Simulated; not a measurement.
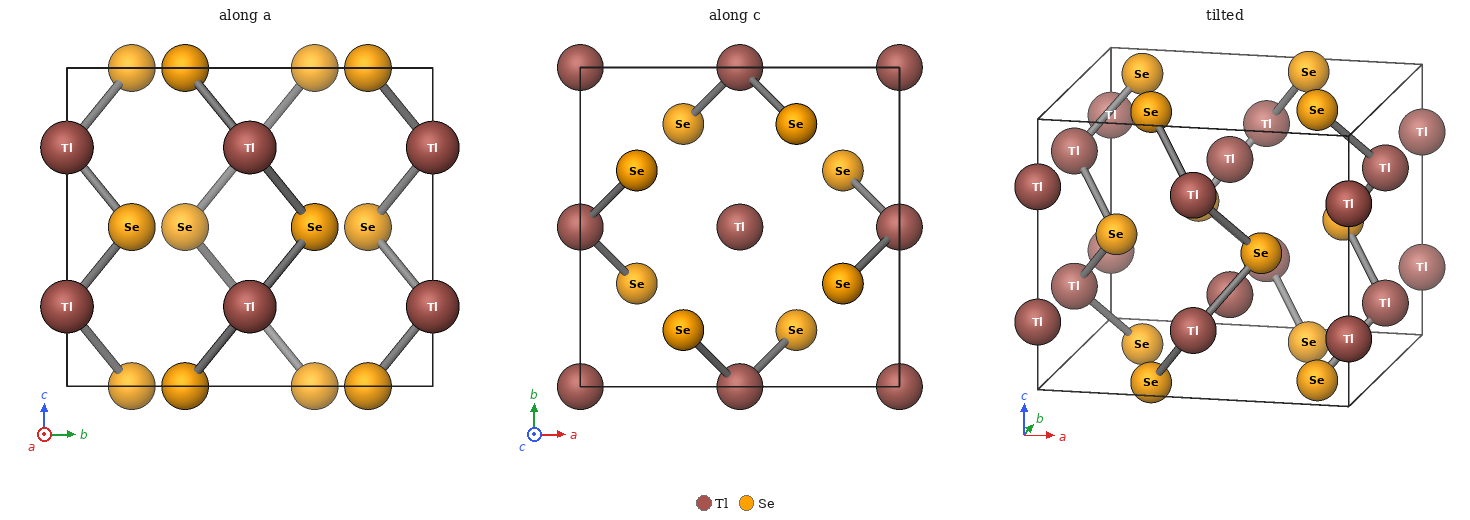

The image is a ball-and-stick drawing of a crystal, viewed along the a axis, along the c axis and slightly off an axis. One conventional unit cell is framed, with atoms on its boundary repeated.

Bonds shown: Se–Tl up to 3.44 Å (cut-off distances).

**What ratio of elements does the structure have?**

TlSe. The cell holds 8 Tl, 8 Se, counting shared atoms by their share.

**Identify the Bravais lattice.**

Body-centred tetragonal.

**Name the space group.**

I4/mcm (No. 140), with Tl on 4a, Tl on 4b and Se on 8h.

The structure was taken from a structure as deposited in the Crystallography Open Database, scaled to 99.8 % of the listed volume. What is shown is the relaxed result from the program, DFT, PAW plane waves, r2SCAN.

Time and hardware: the run behind this (8 atoms in its input) took 3.2 min (wall time) on 2 threads of Arm Neoverse V1. The host was shared, so the time is rough. The program was a development build.
